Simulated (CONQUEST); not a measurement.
**Energy of NbRh along an even scaling of the cell**

System: NbRh (2 atoms in the cell).
Method: Kohn-Sham DFT of a periodic cell, PBE, PseudoDojo NC PBE, no spin polarisation (CONQUEST 1.3).

The 7 runs differ only in the geometry, by an even scaling of the cell at fixed fractional positions. The structure derives from an entry of the Crystallography Open Database.

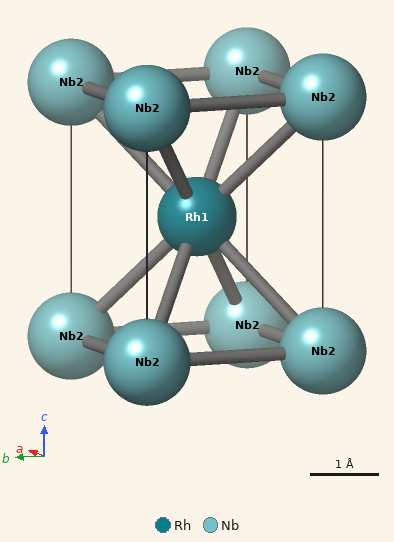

Figure 1. The structure of run 4 (ball-and-stick view of the cell of the calculation, seen at an oblique angle; atoms are numbered from 1 in the order of the input).

### Input of run 4
```
IO.Title NbRh
IO.Coordinates coords.dat
IO.FractionalAtomicCoords T
IO.Iprint 2
IO.Iprint_init 1
General.NumberOfSpecies 2
General.PseudopotentialType hamann
AtomMove.TypeOfRun static
AtomMove.FullStress T
Grid.PointsAlongX 32
Grid.PointsAlongY 32
Grid.PointsAlongZ 36
DM.SolutionMethod diagon
Diag.MPMesh T
Diag.GammaCentred T
Diag.MPMeshX 9
Diag.MPMeshY 9
Diag.MPMeshZ 7
Diag.kT 0.00183747
minE.SCTolerance 1e-6
SC.MaxIters 100
IO.AtomChargeOutput T
%block ChemicalSpeciesLabel
1 102.910 Rh
2 92.910 Nb
%endblock
```

Command:
```bash
OMP_NUM_THREADS=1 Conquest
```

Lattice vectors (Å) and fractional positions of run 4:
```
   2.842000    0.000000    0.000000
   0.000000    2.842000    0.000000
   0.000000    0.000000    3.809000
Rh  0.500000  0.500000  0.500000
Nb  0.000000  0.000000  0.000000
```

Run 2 has the same physical settings and fractional positions; its lattice vectors (Å) are:
```
   2.803590    0.000000    0.000000
   0.000000    2.803590    0.000000
   0.000000    0.000000    3.757521
```

### Results, with one run withheld

| run | volume per atom (Å³) | free energy per atom, from the lowest run given (meV) | pressure (GPa) |
| --- | --- | --- | --- |
| 1 | 14.460 | 123.64 | 27.86 |
| 2 | 14.767 | ? | ? |
| 3 | 15.075 | 40.90 | 15.20 |
| 4 | 15.383 | 17.61 | 9.71 |
| 5 | 15.690 | 4.13 | 4.34 |
| 6 | 15.998 | 0.00 | 0.42 |
| 7 | 16.306 | 2.68 | −3.55 |

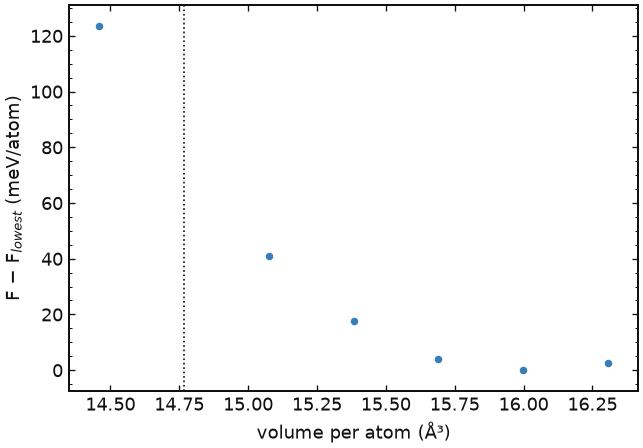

Figure 2. Free energy per atom of the runs given; the dotted line marks run 2.

Estimate the energy of run 2 from the others.

A cubic polynomial in V^(−2/3) (the Birch–Murnaghan form), fitted to the 6 runs given, misses them by at most 0.22 meV per atom. With x = V^(−2/3) − 0.16110 Å⁻², it reads F = 13.111 + 7203.2 x + 9.9837e+05 x² + 7.3323e+06 x³ (meV per atom). At run 2 it gives 75.70 meV per atom, and the run itself gives 76.67. The slope of the fit gives a pressure −dF/dV of 21.42 GPa there, and the run prints 21.53 GPa. The two needn't agree exactly: the fit is approximate, and the printed stress carries an error of its own. The fit has its minimum at 16.023 Å³ per atom, where V d²F/dV² gives 201 GPa. Cell shape and fractional positions are held, so this is the stiffness under even scaling; the relaxed bulk modulus wasn't computed.

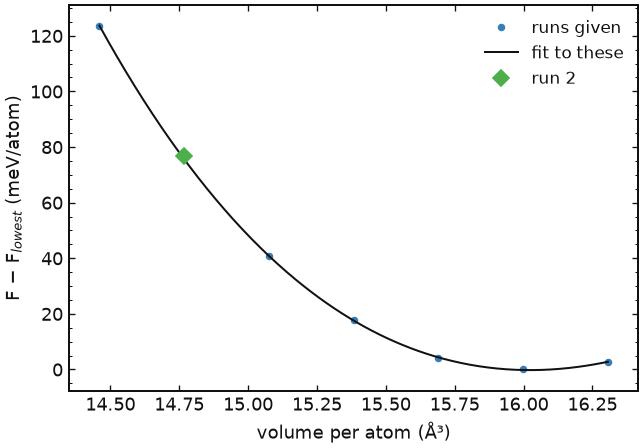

Figure 3. The fit and the withheld run.

### Some lines of the output (run 2)
```
[...]
          DFT Total Energy                 :      -179.515146179043882 Ha
          Free Energy (E-TS)               :      -179.576876723794413 Ha
          DFT Total Energy                 :      -179.576328226947169 Ha
          Free Energy (E-TS)               :      -179.576845540942628 Ha
          DFT Total Energy                 :      -179.576381226559647 Ha
          Free Energy (E-TS)               :      -179.576839112630381 Ha
          DFT Total Energy                 :      -179.576410996100776 Ha
          Free Energy (E-TS)               :      -179.576838952429739 Ha
          DFT Total Energy                 :      -179.576410818814054 Ha
          Free Energy (E-TS)               :      -179.576838895469933 Ha
          DFT Total Energy                 :      -179.576410698356653 Ha
      | Free Energy as E-TS      =      -179.576838895469933 Ha
      |* DFT total energy        =      -179.576410698356653 Ha
    force: Average pressure:     21.52699695 GPa
```

Notes: With a small basis of atomic orbitals these values can differ much from converged plane-wave results.

Timing: 7 timed runs behind this (PBE equation of state) took 1.9 to 2.2 min of wall time each (median 2.1 min), on one thread of Intel Xeon at 2.8 GHz (Skylake/Cascade Lake). The hosts were shared, so the times are rough.
